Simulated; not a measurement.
# SnS (Pnma): band structure from a Python script

Does SnS (Pnma) have a gap, and where are its band edges? A script is to give a band structure; the system is SnS (Pnma).

Computed with an electronic-structure code through its Python package. Level of theory: DFT PBE, plane waves, PAW.

**Experimental background.**

“Linear dichroism of the optical properties of SnS and SnSe van der Waals crystals”, 2024, arxiv:2409.17412 reports, for a bulk crystal of SnS at 300 K: band gap 1.09 eV (indirect).

The runs below are set against these values where they give the same quantity.

**1. The structure**

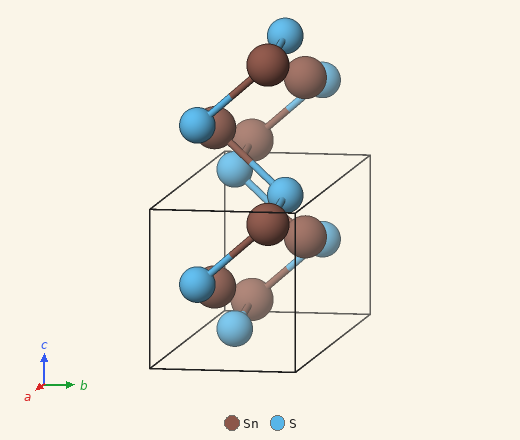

The structure that the script starts from, seen slightly off an axis (tin brown, sulfur blue). 1×1×2 cells are drawn. Atoms on cell faces are repeated.

The script holds or builds the structure itself.

**2. Script**

sns_bands.py

```python
"""Band structure of SnS."""

import sys

import dft
import matplotlib.pyplot as plt
import numpy as np
from pymatgen.core import Structure
from scipy.ndimage import map_coordinates

xtal = (
    dft.Lattice.of([11.2, 0.0, 0.0], [0.0, 3.987, 0.0], [0.0, 0.0, 4.334])
    .atom("Sn", [0.1194, 0.25, 0.1198])
    .atom("Sn", [0.3806, 0.75, 0.6198])
    .atom("Sn", [0.6194, 0.25, 0.3802])
    .atom("Sn", [0.8806, 0.75, 0.8802])
    .atom("S", [0.8508, 0.25, 0.4793])
    .atom("S", [0.6492, 0.75, 0.9793])
    .atom("S", [0.3508, 0.25, 0.0207])
    .atom("S", [0.1492, 0.75, 0.5207])
)

# high-symmetry points in fractions of the reciprocal vectors
path = [
    ("G", (0.0, 0.0, 0.0)),
    ("X", (0.5, 0.0, 0.0)),
    ("S", (0.5, 0.5, 0.0)),
    ("Y", (0.0, 0.5, 0.0)),
    ("G", (0.0, 0.0, 0.0)),
    ("Z", (0.0, 0.0, 0.5)),
    ("U", (0.5, 0.0, 0.5)),
    ("R", (0.5, 0.5, 0.5)),
]
base = (
    xtal.calculation()
    .functional("pbe")
    .basis(35 * dft.Ry)
    .kpoints(density=2.9)
    .occupations(dft.OccupationsMethod.FIXED)
    .scf(tolerance=1e-08)
    .band_structure([point for _, point in path], intervals=10)
    .scf(extra_bands=10)
    .forces()
    .density()
)
try:
    outcome = base.run(threads=1)
except dft.NonConvergedError as error:
    sys.exit(f"no convergence: {error}")
except dft.RefusalError as error:
    sys.exit(f"input refused: {error}")
report = outcome.report

print("%-22s %14.5f eV" % ("F = E - TS", report["free_energy_ev"]))
print("%-22s %14.5f eV" % ("E", report["internal_energy_ev"]))
print("%-22s %14.5f eV" % ("Harris-Foulkes", report["harris_foulkes_ev"]))
print("%-22s %14.5f eV" % ("Fermi level", report["fermi_energy_ev"]))

if outcome.unlabelled_reasons:
    print("not a label:", outcome.unlabelled_reasons)
else:
    print(outcome.training_frame().splitlines()[0], "atoms in the frame")

final = Structure(outcome.lattice.cell_ang, [s.symbol for s in outcome.lattice.sites], [s.position_frac for s in outcome.lattice.sites])
# the grid holds the pseudo-density, which differs from the true one inside the cores
rho = outcome.density()
total = sum(channel.density_e_per_ang3 for channel in rho.channels[:2])
grid_cell = np.asarray(rho.fft_grid_basis) @ outcome.lattice.cell_ang
partner = min(final.get_neighbors(final[0], 5.0), key=lambda n: n.nn_distance)
line = np.linspace(final[0].coords, partner.coords, 13)
points = (line @ np.linalg.inv(grid_cell)) * rho.dims
values = map_coordinates(total, points.T, order=3, mode="grid-wrap")
print(f"from {final[0].specie} to {partner.specie}, {partner.nn_distance:.3f} A")
for t, value in zip(np.linspace(0, partner.nn_distance, 13), values):
    print(f"{t:7.3f} A  {value:9.4f} e/A^3")

bands = outcome.band_structure()
fermi = bands.fermi_energy_ev
print(f"zero of the bands: {fermi:.3f} eV, the Fermi level found on the SCF mesh")
reciprocal = 2 * np.pi * np.linalg.inv(outcome.lattice.cell_ang).T
steps = np.linalg.norm(np.diff(bands.kpoints_frac @ reciprocal, axis=0), axis=1)
distance = np.concatenate([[0], np.cumsum(steps)])
fig, ax = plt.subplots(figsize=(5, 4))
for channel, colour in zip(bands.channels, ("C0", "C3")):
    ax.plot(distance, channel.eigenvalues_ev - fermi, colour, lw=1)
ax.set_xticks(distance[::10], [label for label, _ in path])
ax.set(ylim=(-8, 8), ylabel="E - E_F (eV)", xlim=(0, distance[-1]))
ax.grid(axis="x")
fig.savefig("bands.png", dpi=100)
first = bands.channels[0].eigenvalues_ev - fermi
near = np.argsort(np.abs(first.mean(axis=0)))[:4]
for band in sorted(near):
    print(f"band {band + 1}: {first[:, band].min():.3f} to {first[:, band].max():.3f} eV")
```

**3. The run**

Run with:

```sh
> python sns_bands.py
```

Standard output:

```text
F = E - TS               -27708.67505 eV
E                        -27708.67505 eV
Harris-Foulkes           -27708.67505 eV
Fermi level                   8.23248 eV
8 atoms in the frame
from Sn to S, 2.627 A
  0.000 A    16.5101 e/A^3
  0.219 A    13.1256 e/A^3
  0.438 A     6.7842 e/A^3
  0.657 A     2.5305 e/A^3
  0.876 A     0.8652 e/A^3
  1.095 A     0.4326 e/A^3
  1.314 A     0.3911 e/A^3
  1.532 A     0.5243 e/A^3
  1.751 A     0.8228 e/A^3
  1.970 A     1.1434 e/A^3
  2.189 A     1.0392 e/A^3
  2.408 A     0.3861 e/A^3
  2.627 A    -0.0197 e/A^3
zero of the bands: 8.232 eV, the Fermi level found on the SCF mesh
band 37: -2.117 to -0.701 eV
band 38: -2.079 to -0.390 eV
band 39: -1.609 to 0.001 eV
band 40: -1.609 to 0.071 eV
```

Wall time 52 s (1 thread of Arm Neoverse N1, shared host); peak memory 0.76 GiB.

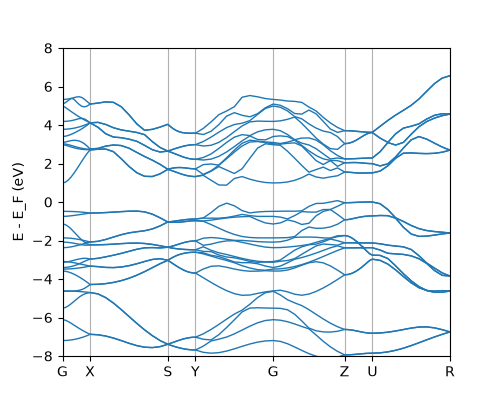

bands.png, as the script drew it.

Lines on the test bed's own set-up are left out of the output.

**4. The run's own record**

The report of the run holds:

```csv
item,value
SCF cycles in all,7
k-points solved,18
plane waves,4575
bands,50
valence electrons,80
free energy (eV),-27708.67505
Fermi level (eV),8.232
"lowest empty less highest filled level on the mesh, by band count (eV)",0.989
```

**5. Bands along the path**

The run's results hold a band table, bands.tsv.

From bands.tsv, the levels nearest the gap at the path's corners, in eV from the valence-band top:

| point | band 37 | band 38 | band 39 | band 40 | band 41 | band 42 | band 43 | band 44 |
| --- | --- | --- | --- | --- | --- | --- | --- | --- |
| Γ | -1.93 | -1.21 | -0.82 | -0.56 | 0.92 | 2.91 | 2.95 | 3.02 |
| X | -2.15 | -2.15 | -0.65 | -0.65 | 2.63 | 2.63 | 2.69 | 2.69 |
| S | -1.11 | -1.11 | -1.11 | -1.11 | 1.63 | 1.63 | 1.63 | 1.63 |
| Y | -1.04 | -1.04 | -0.95 | -0.95 | 1.25 | 1.25 | 1.65 | 1.65 |
| Γ | -1.93 | -1.21 | -0.82 | -0.56 | 0.92 | 2.91 | 2.95 | 3.02 |
| Z | -0.99 | -0.99 | -0.11 | -0.11 | 1.48 | 1.48 | 1.97 | 1.97 |
| U | -0.79 | -0.79 | -0.07 | -0.07 | 1.44 | 1.44 | 1.92 | 1.92 |
| R | -1.68 | -1.68 | -1.68 | -1.68 | 2.62 | 2.62 | 2.62 | 2.62 |

Highest filled and lowest empty level along the path:

```
distance (1/Å)  highest filled (eV)  lowest empty (eV)
          0.00                -0.56               0.92
          0.11                -0.57               1.40
          0.22                -0.61               2.27
          0.44                -0.62               2.68
          0.75                -0.54               1.45
          1.07                -1.11               1.63
          1.18                -1.03               1.43
          1.29                -0.97               1.27
          1.51                -0.62               1.06
          1.82                -0.52               1.25
          2.14                -0.56               0.92
          2.43                -0.53               1.19
          2.72                -0.07               1.23
          2.92                -0.10               1.47
          3.03                -0.08               1.43
          3.14                -0.07               1.44
          3.46                -1.08               2.47
          3.77                -1.61               2.46
```

**6. Again, from the shell**

Run from a file, the same calculation prints its log.

input.yaml

```yaml
crystal:
  lattice:
    - [11.2, 0.0, 0.0]
    - [0.0, 3.987, 0.0]
    - [0.0, 0.0, 4.334]
  atoms:
    - { symbol: Sn, position: [0.1194, 0.25, 0.1198] }
    - { symbol: Sn, position: [0.3806, 0.75, 0.6198] }
    - { symbol: Sn, position: [0.6194, 0.25, 0.3802] }
    - { symbol: Sn, position: [0.8806, 0.75, 0.8802] }
    - { symbol: S, position: [0.8508, 0.25, 0.4793] }
    - { symbol: S, position: [0.6492, 0.75, 0.9793] }
    - { symbol: S, position: [0.3508, 0.25, 0.0207] }
    - { symbol: S, position: [0.1492, 0.75, 0.5207] }
basis:
  ecutwfc: 476.1992593048
kpoints:
  mp_grid: { kspacing: 0.3448275862069 }
  band_path:
    path:
      - [0.0, 0.0, 0.0]
      - [0.5, 0.0, 0.0]
      - [0.5, 0.5, 0.0]
      - [0.0, 0.5, 0.0]
      - [0.0, 0.0, 0.0]
      - [0.0, 0.0, 0.5]
      - [0.5, 0.0, 0.5]
      - [0.5, 0.5, 0.5]
    npoints: 10
hamiltonian:
  xc: pbe
scf:
  n_extra_bands: 10
  convergence: { dr2_threshold: 1.0e-08 }
  occupations: { method: fixed }
output:
  write_density: true
  forces: true
```

Run with:

```sh
> dft run input.yaml --threads 1 --pin off --max-ram 3072MiB --backend cpu --events-out ev --progress --plain --runs-dir out
```

Standard output, cut to the lines that bear on the results:

```text
Warning: RAYON_NUM_THREADS=1 ignored (pool sized by the plan → 1); use --threads N
scf.n_extra_bands = 10 over 40 filled bands (N_el = 80.0): the run solves 50 bands
[...]
Pseudopotentials: kind: paw
Pseudopotential: Sn, paw, valence charge 14, recommended cutoff 420 eV (normal), Sn.paw
Pseudopotential: S, paw, valence charge 6, recommended cutoff 420 eV (normal), S.paw
Functional definition: PBE
[...]
Crystal: 8 atoms, lattice volume = 193.532 Å³
Basis set: ecut = 476.1992593048 eV, 4575 PW (Γ), exchange–correlation on 160×60×64 points (8 copies of the dense FFT grid, shifted against one another)
Bands: 50, of which v1, the nominal top of the filled ones, is band 40 counted from 1 (39 counted from 0)
Symmetry: 8 space group operations
Space group: Pnma (ITA 62), of the structure as read, at distance tolerance 5.8e-5 Å
k-points: 18 of 50
[...]
SCF iter   1: F=—  HF=-27708.677996 eV  |F-HF|=—  |Δ(HF+E_count)|=         —  Δρ=1.58e-3  dr2=7.46e-3  ethr=1.77e-3  ⟨swp⟩=4.7  Hψ=3099  notcnv=0  defer=132
[...]
SCF iter   7: F=-27708.675049 eV  HF=-27708.675049 eV  |F-HF|=3.86e-10  |Δ(HF+E_count)|=   1.56e-8  Δρ=6.33e-7  dr2=6.53e-10  ethr=1.25e-11  ⟨swp⟩=12.9  Hψ=4854  notcnv=0
[...]
NSCF: frozen V_eff on 71 k-points
SCF converged after 7 iterations
Free energy (F): -27708.675049 eV
[...]
E sigma→0 (E₀):  -27708.675049 eV
Fermi energy:    8.232480 eV
[...]
--- Forces (eV/Å), atoms counted from 1 ---
  atom   1  Sn    -0.10677110     0.00000000    -0.06105648
  atom   2  Sn     0.10677110     0.00000000    -0.06105648
  atom   3  Sn    -0.10677110     0.00000000     0.06105648
  atom   4  Sn     0.10677110     0.00000000     0.06105648
  atom   5  S      0.09119675     0.00000000    -0.05416792
  atom   6  S     -0.09119675     0.00000000    -0.05416792
  atom   7  S      0.09119675     0.00000000     0.05416792
  atom   8  S     -0.09119675     0.00000000     0.05416792
[...]
--- Band table (eV; the first three rows and the last of 18) ---
[...]
```

Wall time 50 s (1 thread of Arm Neoverse N1, shared host); peak memory 0.61 GiB.

Script and command line differ by 0.000 meV in the energy.

**7. Results**

```
                       quantity                                value
                    free energy  -27708.6750 eV (-3463.5844 eV/atom)
                  largest force                           0.123 eV/Å
                gap on the path                    0.80 eV, indirect
valence top / conduction bottom    between Γ and Z / between Y and Γ
```

The path gives a gap of 0.80 eV, indirect (valence top between Γ and Z, conduction bottom between Y and Γ); points off the path could narrow it. Measured gap of SnS: 1.09 eV (indirect; 300 K; “Linear dichroism of the optical properties of SnS and SnSe van der Waals crystals”, 2024, arxiv:2409.17412). This calculation gives 0.80 eV (-26.3 %). 2 values of this kind are on record (1.09 to 1.16 eV); this one was drawn at random. Semilocal functionals underestimate gaps, which is the main cause of such a shortfall; excitons and temperature, left out, lower measured gaps and so can't explain it. Forces reach 0.12 eV/Å, so the atoms aren't at rest. What to keep in mind:
- The computed bands are complete only to about 3.8 eV above the Fermi level.
- The zero of the levels is a convention of the potentials, so an absolute Fermi energy is no work function.
- Grid values close to the nuclei reflect the PAW or pseudopotential construction, not the all-electron fields.
- Levels are Kohn-Sham eigenvalues on this mesh, without spin-orbit coupling.
